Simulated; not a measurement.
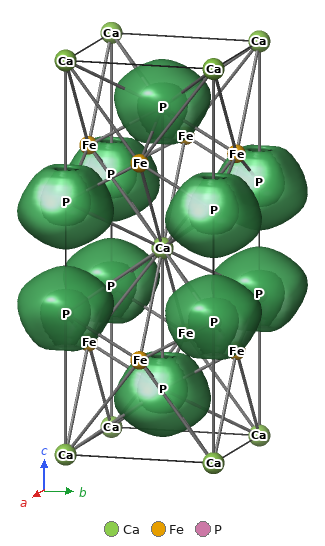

*CaFe2P2. Isosurface of the ELF at 0.65 (green), seen slightly off an axis. Core shells and regions of very low density are left out. Sticks mark near contacts.*

Space group I4/mmm; computed pressure about −2 GPa in this cell; computed without spin polarisation.

All numbers below come from an electronic-structure code, DFT PBE, scalar-relativistic, plane waves, PAW.

Describe the localisation domains.

Answer. At this value the surface marks out four regions wrapped around P (the valence shell of each), counted in one cell of 10 atoms. Any copies at cell faces, edges or corners count once. Along the contacts the grid gives the following. Fe–P (2.21 Å): the ELF peaks at about 0.75 in the valence shell of P, 0.8 Å from its nucleus, and is about 0.45 at the midpoint. Ca–P (3.07 Å): the ELF peaks at about 0.80 in the valence shell of P, 0.9 Å from its nucleus, and drops to about 0.05 between the two atoms.

The PBE relaxation behind this (5 atoms in its input) took 3 min (wall time) on one thread of Arm Neoverse V2, with a peak memory of 0.7 GiB. The host was shared with other jobs. The program was a development build.
